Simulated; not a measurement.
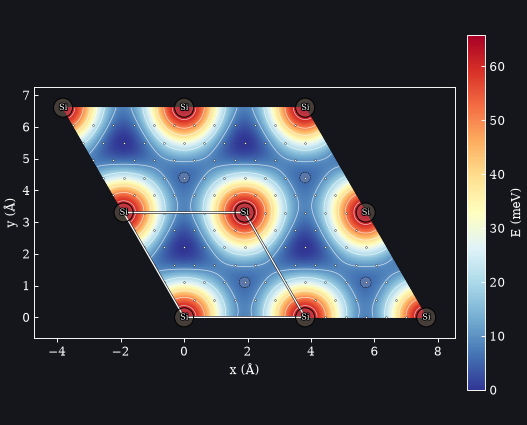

CO on a Si(001) slab cut from the P6_3/mmc phase, its upper half relaxed before the scan (32 atoms of substrate and one adsorbate in a 2 × 2 cell). 
- CO (O end down) is moved over the surface cell at a fixed height above a rigid substrate; the origin of the map has the adsorbate above Si29; the height is held at 3.10 Å.
- Places are given modulo a cell vector. The map is drawn in real space over the plane of the surface.
- Grid: 6 × 6 points; 10 points were computed and 26 follow by symmetry.
- Places are given in fractions of the 1 × 1 surface cell.
- Energies: meV, counted from the lowest grid point.
- At a fixed height the lowest place need not be the adsorption site.
- The calculation used an electronic-structure code, DFT PBE+D3(BJ), scalar-relativistic, plane waves, PAW. Settings: cutoff 420 eV, k-mesh 6×6×1, gaussian smearing 0.05 eV, no spin polarisation.

In the figure: a smooth colour map with a few white contour lines, dots at the grid points, labelled circles for the atoms of the top layer and small ones for the second layer, the outline of one cell of the 2 × 2 shown. Between grid points the surface is interpolated.

The lowest grid point is at a threefold hollow, (2/6, 4/6) of the cell vectors. There is a further well near a threefold hollow over a second-layer Si atom, (4/6, 2/6) of the cell vectors (5.6 meV above the lowest at that grid point). The highest grid point, the top site over a surface Si atom, (0/6, 0/6) of the cell vectors, lies 65.9 meV above the lowest. On the interpolated surface the easiest way out of the lowest well to the well at a threefold hollow over a second-layer Si atom, (4/6, 2/6) of the cell vectors passes a barrier of about 8.6 meV.

The scan is repeated with another setting: the height is held at 3.70 Å; all else is set up alike.

Q: What does this change do to the map?

A: The lowest place stays at a threefold hollow, (2/6, 4/6) of the cell vectors. The span from the lowest to the highest grid point shrinks from 65.9 to 11.2 meV. The easiest pass out of the lowest well goes from about 8.6 to about 1.2 meV on the interpolated surfaces. Higher wells of the new map: a threefold hollow over a second-layer Si atom, (4/6, 2/6) of the cell vectors, 0.32 meV up (that grid point lay 5.6 meV up before).

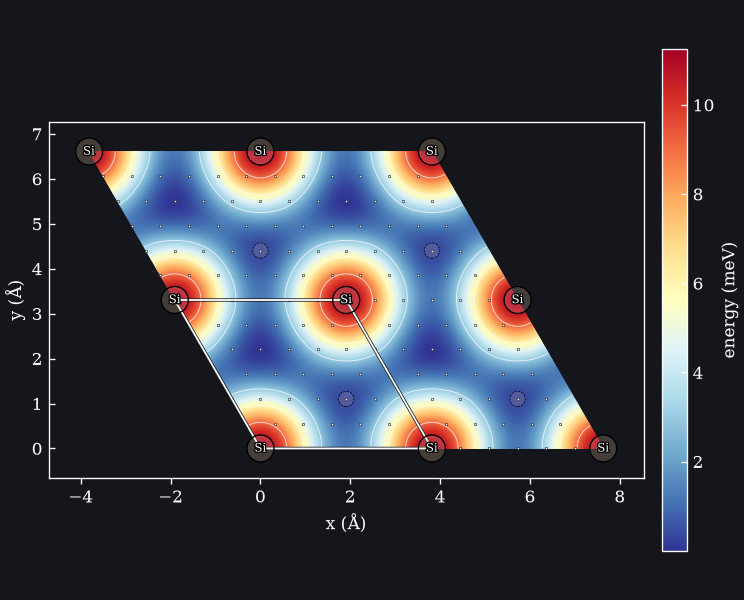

The map after the change, on a colour scale of its own. The picture shows a smooth colour map with a few white contour lines, dots at the grid points, labelled circles for the atoms of the top layer and small ones for the second layer, the outline of one cell of the 2 × 2 shown. Between grid points the surface is interpolated.

PAW datasets: the set soft_1.

Time and hardware: of two timed runs behind this (inputs of 34 atoms), the shorter took 28 min of wall time and the longer 30 min, on 2 threads of Arm Neoverse V2. Launch command: `dft run input.yaml --threads 2 --pin off --max-ram 6144MiB --backend cpu --events-out ev --progress --plain --runs-dir out`. The hosts were shared, so the times are rough. The program was a development build.
